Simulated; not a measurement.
# HfO2: a failed or faulty run and its cure

System: HfO2 (I4/mmm, 3 atoms in the cell).
Method of run A: DFT, PBE, plane waves, PAW.

The structure derives from an entry of the Crystallography Open Database. Text and figures count atoms from 1; the logs count them from 0 in places.

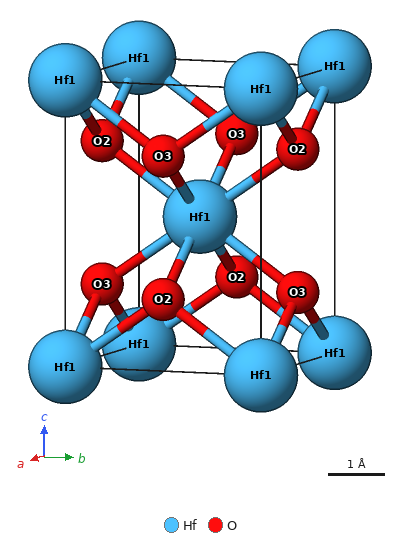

Figure 1. The input geometry (ball-and-stick view of the cell 2 times as large as that of the calculation, set on its symmetry axes, seen slightly off an axis; atoms are numbered from 1 in the order of the input). An atom can appear more than once, as a periodic image.

## Input file, run A
```yaml
crystal:
  lattice:
    - [0.0, 2.6762460493, 2.6125259052]
    - [2.6762460493, 0.0, 2.6125259052]
    - [2.6762460493, 2.6762460493, 0.0]
  atoms:
    - { symbol: Hf, position: [0.0, 0.0, 0.0] }
    - { symbol: O, position: [0.25, 0.25, 0.25] }
    - { symbol: O, position: [0.75, 0.75, 0.75] }
basis:
  ecutwfc: 420
kpoints:
  mp_grid: { grid: [8, 8, 8] }
hamiltonian:
  xc: pbe
scf:
  occupations: { method: gaussian, width: 0.05 }
  max_iter: 100
output:
  forces: true
  eigenvalues: true
  stress: true
magnetization:
  spin_polarized: [1, 2]
```

Launched with:
```bash
dft run input.yaml --threads 2 --pin off --max-ram 5120MiB --backend cpu --events-out ev --progress --plain --runs-dir out
```

Hardware: 2 threads of Intel Xeon @ 2.50GHz (Skylake/Cascade Lake), 189 GiB of memory available, shared host.

## Output (run A)
```
Error: YAML parse error: error: line 24 column 19: expected string scalar
  --> <input>:24:19
   |
22 |   stress: true
23 | magnetization:
24 |   spin_polarized: [1, 2]
   |                   ^ expected string scalar
```

Q: What went wrong, and how is the input to be mended?

A: A setting was made wrong on purpose: a value of the wrong type (`magnetization.spin_polarized`). The program refused the input: “YAML parse error: error: line 24 column 19: expected string scalar --> <input>:24:19 | 22 | stress: true 23 | magnetization: 24 | spin_polarized: [1, 2] | ^ expected string scalar”

A run of the same system that converges differs from this input as follows (lines with − go, lines with + come):
```diff
-  max_iter: 100
-magnetization:
-  spin_polarized: [1, 2]
```

## Output, shortened to warnings, some set-up lines, iterations and results (run B)
```
Basis set: ecut = 420 eV, 725 PW (Γ), exchange–correlation on 50×50×54 points (8 copies of the dense FFT grid, shifted against one another)
Symmetry: 16 space group operations
k-points: 59 of 512
Initial density: superposition of atomic densities (neutral atoms: chi_scale 0, normalization atom), corrected by the library's trained network
[...]
SCF iter   1: F=—  HF=-16861.044479 eV  |F-HF|=—  |Δ(HF+E_count)|=         —  Δρ=2.40e-3  dr2=1.75e-3  ethr=1.77e-3  ⟨swp⟩=4.0  Hψ=4900  notcnv=0
SCF iter   2: F=—  HF=-16861.045574 eV  |F-HF|=—  |Δ(HF+E_count)|=   1.10e-3  Δρ=2.14e-3  dr2=1.43e-3  ethr=4.61e-6  ⟨swp⟩=2.0  Hψ=2880  notcnv=0
SCF iter   3: F=—  HF=-16861.045280 eV  |F-HF|=—  |Δ(HF+E_count)|=   2.94e-4  Δρ=6.28e-4  dr2=5.08e-5  ethr=3.77e-6  ⟨swp⟩=2.0  Hψ=1866  notcnv=0
SCF iter   4: F=—  HF=-16861.045422 eV  |F-HF|=—  |Δ(HF+E_count)|=   1.42e-4  Δρ=1.32e-4  dr2=5.15e-6  ethr=1.34e-7  ⟨swp⟩=2.0  Hψ=2420  notcnv=0
SCF iter   5: F=—  HF=-16861.045423 eV  |F-HF|=—  |Δ(HF+E_count)|=   1.02e-6  Δρ=3.70e-5  dr2=2.50e-7  ethr=1.36e-8  ⟨swp⟩=2.0  Hψ=2438  notcnv=0
SCF iter   6: F=-16861.045423 eV  HF=-16861.045423 eV  |F-HF|=7.54e-8  |Δ(HF+E_count)|=   2.03e-7  Δρ=2.10e-5  dr2=7.63e-8  ethr=2.63e-10  ⟨swp⟩=4.7  Hψ=5292  notcnv=0
SCF 1 converged in 6 iterations: F = -16861.045423 eV  dr2 = 7.63e-8
SCF converged after 6 iterations
Free energy (F): -16861.045423 eV
Harris-Foulkes:  -16861.045423 eV  (|F-HF|=7.54e-8)
Internal energy: -16861.045423 eV  (E = F + TS)
E sigma→0 (E₀):  -16861.045423 eV
Fermi energy:    15.192585 eV
--- Per-component energies (eV) ---
  E_band       = -55.573609
  E_kinetic    = 760.439093
  E_local      = -6128.321021  (includes V_loc(G=0)·N_el)
  E_nonlocal   = -1148.858628
  E_hartree    = 2775.949871
  E_xc         = -444.688778
  E_vxc        = -450.690988  (∫ρ·V_xc dr)
  E_paw        = -7240.028999  (= ΣΔE_a)
  E_vpaw       = 1359.934675  (= ΣTr[D̂ρ^β])
  E_aug_tail   = 0.004941  (compensation charges beyond the density's cutoff)
  E_ewald      = -5435.541901
  E_smearing   = -0.000000  (= −TS)
  E_closure    = 0.000000  (closes the sum)
  Σ components = -16861.045423   (vs F -16861.045423, Δ=0.00e0)
--- Forces (eV/Å), atoms counted from 1 ---
  atom   1  Hf     0.00000000    -0.00000000    -0.00000000
  atom   2  O      0.00000000     0.00000000     0.00000000
  atom   3  O     -0.00000000     0.00000000     0.00000000
  max |Σ_I F_I| component: 1.73e-18 eV/Å
--- Stress (GPa, compression-positive) ---
      -26.288453       0.000000       0.000000
        0.000000     -26.288453       0.000000
        0.000000       0.000000     -17.053550
  P = ⅓ Tr σ = -23.2102 GPa (-232.102 kbar)
```

## The two runs side by side

```tsv
quantity	run A	run B
outcome	refused	converged
free energy per atom (eV)	–	−5620.3485
gap on the mesh (eV)	–	3.27
pressure (GPa)	–	−23.21
volume per atom (Å³)	–	12.47
largest force (eV/Å)	–	0.000
SCF iterations	–	6
irreducible k-points	–	59
plane waves at Γ	–	725
```

Notes on run B: Spin–orbit coupling is left out, which matters for Hf. The cell is under a tension of 23 GPa at this level, so it is not at its volume of zero pressure.
